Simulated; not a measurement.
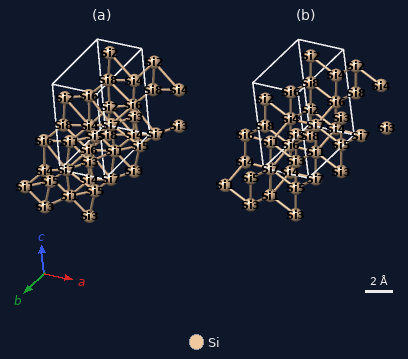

The structure of a crystal of Si (set up in P1) before (left) and after (right) a relaxation, at one scale.

Style: ball-and-stick. Shown: the cell of the calculation, repeated 2 × 2 × 1 with one cell outlined, from a free direction.

Case: a zone-boundary wave of random shape, sigma 0.1 Å; relaxed back.

These are results of an electronic-structure code, DFT r2SCAN, scalar-relativistic, plane waves, PAW, not measurements.

Input
```yaml
crystal:
  lattice:
    - [2.4503381361, -2.6709151058, 0.0]
    - [-2.4503381361, 0.0, -4.6491148917]
    - [4.9006762722, 5.3418302117, 0.0]
  atoms:
    - { symbol: Si, position: [0.2614383642, -0.0202088113, 0.3478299304] }
    - { symbol: Si, position: [0.2799420704, 0.0202088113, 0.8814798524] }
    - { symbol: Si, position: [0.6901703525, -0.0040306718, 0.1669640352] }
    - { symbol: Si, position: [0.7684492129, 0.0040306718, 0.603726182] }
    - { symbol: Si, position: [0.2230891188, 0.4190583663, 0.1091737979] }
    - { symbol: Si, position: [0.2244339308, 0.4759877327, 0.6145877269] }
    - { symbol: Si, position: [0.755302165, 0.5437491052, 0.3710465518] }
    - { symbol: Si, position: [0.7971747854, 0.5612047958, 0.9051919234] }
basis:
  ecutwfc: 500
kpoints:
  mp_grid: { grid: [10, 8, 6] }
hamiltonian:
  xc: r2scan
scf:
  occupations: { method: gaussian, width: 0.15 }
output:
  forces: true
  stress: true
  eigenvalues: true
  write_density: true
  write_potential: true
  elf: true
  volumetric_format: npy
relax:
  adjacent_minimum: "off"
  f_tol: 0.01
  max_steps: 80
  cell: { stress_tol: 0.1 }
```

Command:
```bash
dft run input.yaml --threads 2 --pin off --max-ram 5120MiB --backend cpu --events-out ev --progress --plain --runs-dir out
```

**Describe what moved and what it gained.**

The run was cut off at its time limit before it had confirmed the relaxation, so the last structure need not be the relaxed one. The atom that moves furthest relative to the cell is Si4 (0.47 Å roughly along [−3 −3 1]). The drawn cell changes at constant volume: a 3.625 → 3.642 Å (+0.5 %), b 5.255 → 5.216 Å (−0.7 %), c 7.249 → 7.285 Å (+0.5 %), α 108.4° → 105.4°, β 94.9° → 97.7°, γ 108.4° → 109.7°. Near-neighbour distances that change, for instance: Si4–Si8 3.677 → 3.079 Å, Si4–Si7 3.598 → 3.079 Å, Si1–Si6 3.556 → 3.079 Å, Si1–Si4 2.686 → 3.134 Å. Bond angles that change, for instance: Si3–Si1–Si6 121.3° → 151.2°, Si1–Si4–Si2 177.5° → 147.6°, Si1–Si3–Si5 133.3° → 104.1°. Within 0.06 Å the space group is P1 at the start and Imma at the end; at a tighter tolerance small leftover displacements or strains of the cell lower it. After 7 accepted moves (9 points after the start) the energy has fallen by 1.132 eV per cell of the calculation. Largest force component: 4 eV/Å at the start, 0.0048 eV/Å at the end. The pressure goes from 3.61 to 0.16 GPa. The line search rejected the trial steps at points 6, 8 of the run, counted from 0.

Time and hardware: the r2SCAN cell relaxation behind this (8 atoms in its input) was stopped at its time limit after 13 min of wall time on 2 threads of Intel Xeon Platinum 8488C (Sapphire Rapids), with a peak memory of 1.2 GiB. The host was shared with other jobs. The program was a development build.
